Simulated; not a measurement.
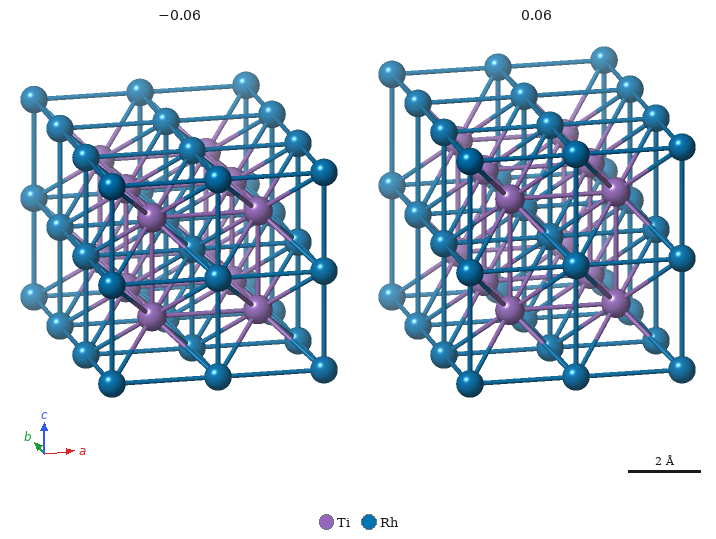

Solid TiRh (set up in Pm-3m), under strain along c alone (the other axes held, atoms fixed by symmetry), with energies (extrapolated to zero smearing) counted from the relaxed crystal, which is the row at zero. The picture shows the first and the last member. The picture is a ball-and-stick view of the cell of the calculation, repeated 2 × 3 × 2 with one cell outlined, seen slightly off an axis.

Computed with an electronic-structure code: DFT PBEsol, scalar-relativistic, plane waves, PAW. (plane-wave cutoff 420 eV; k-point mesh 14 × 14 × 14; occupations gaussian; smearing width 0.1 eV; no spin polarisation)

```
strain  energy (meV/atom)  a (Å)  c (Å)
 −0.06              31.38  3.071  2.887
 −0.04              12.71  3.071  2.948
 −0.02               3.41  3.071  3.009
   0.0               0.00  3.071  3.071
  0.02               2.98  3.071  3.132
  0.04                  ?      ?      ?
  0.06              23.74  3.071  3.255
```

Estimate the missing row from the others, and compare with the calculation.

Answer. A parabola through three neighbouring rows (0.0, 0.02, 0.06) gives, with Lagrange weights, (−0.3333)(0.00) + (1.0000)(2.98) + (0.3333)(23.74) = 10.89 meV/atom. The calculation gives 10.93 meV/atom (a = 3.071 Å, c = 3.194 Å). The estimate is 0.04 meV/atom too low. From the first member to the last: Rh–Rh 2.887 → 3.255 Å, Ti–Ti 2.887 → 3.255 Å, Rh–Ti 2.607 → 2.714 Å.

The whole series:

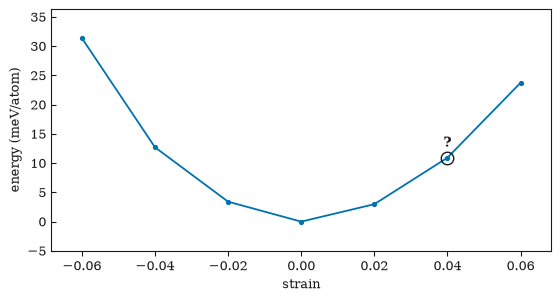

Timing: 7 of the runs behind this (PBEsol single point; inputs of 2 atoms) needed 3.5 to 9.6 s of wall time each (median 7 s), on one thread (processor not recorded). The program was a development build.
